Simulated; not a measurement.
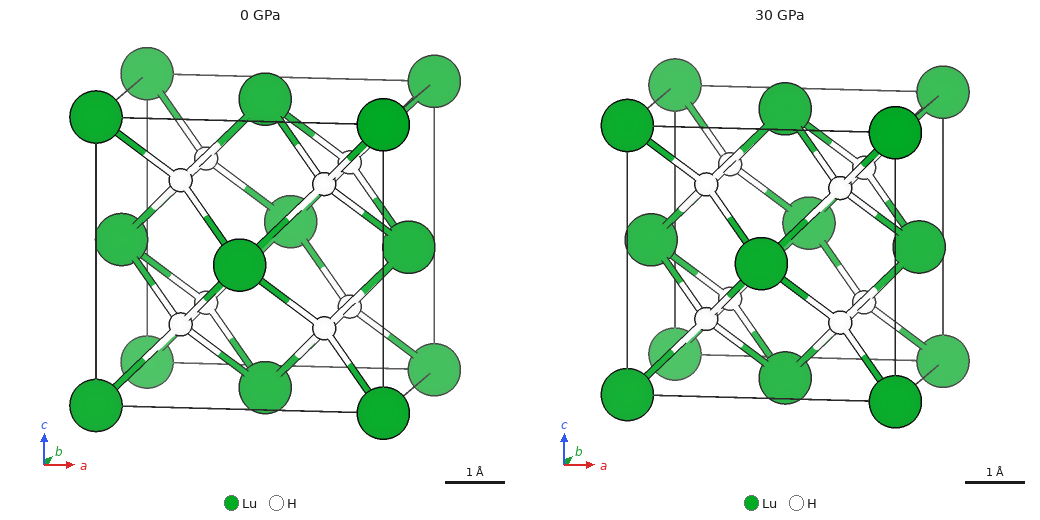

LuH2, fluorite (CaF₂ type), space group Fm-3m (No. 225), relaxed (cell and atoms) under a series of hydrostatic pressures; the conventional cell is drawn at the lowest and the highest, to one scale (sticks follow a distance rule). The start was a structure as deposited in the Crystallography Open Database.

Alike in all runs: unnamed code; functional r2SCAN; potentials built-in PAW; cutoff 500 eV; k mesh 9 × 9 × 9 on the run's cell of 3 atoms; occupations fermi-dirac, width 0.05 eV; no spin polarisation; no spin-orbit coupling.

| pressure (GPa) | volume (Å³/atom) | a (Å) |
| --- | --- | --- |
| 0.0 | 10.375 | 4.993 |
| 2.0 | 10.168 | 4.960 |
| 5.0 | 9.898 | 4.916 |
| 10.0 | 9.507 | 4.850 |
| 20.0 | ? | ? |
| 30.0 | 8.425 | 4.659 |

Question: What equation of state do the given rows imply, and what volume does it predict for the missing row?

Answer: The fit gives V0 = 10.37 Å³/atom, B0 = 97 GPa and B0′ = 3.8, which puts the volume at 20.0 GPa at 8.90 Å³/atom. The run gave volume 8.895 Å³/atom; a 4.744 Å.

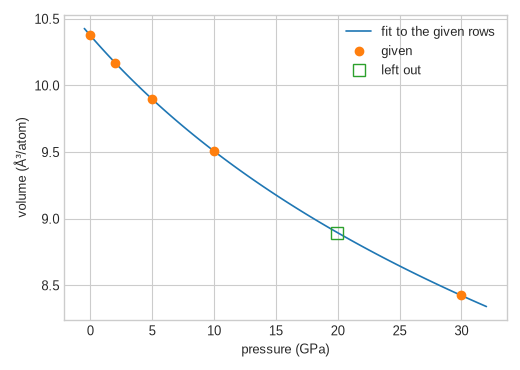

Volume against pressure, with the fit. The structure was kept in its own symmetry, so a change to another phase within this range wouldn't be seen.

Caveat: the plane-wave basis is chosen anew once the cell has moved, so the energies of steps on either side of that aren't comparable; the PAW data sets were made with another functional, which shifts forces and pressure a little.

Time and hardware: 6 timed runs behind this (r2SCAN cell relaxation; inputs of 3 atoms) took 9.7 to 14 s of wall time each (median 10 s), on 2 threads of Arm Neoverse V2. Launch command: `dft run input.yaml --threads 2 --pin off --max-ram 5632MiB --backend cpu --events-out ev --progress --plain --runs-dir out`. The hosts were shared, so the times are rough. The program was a development build.
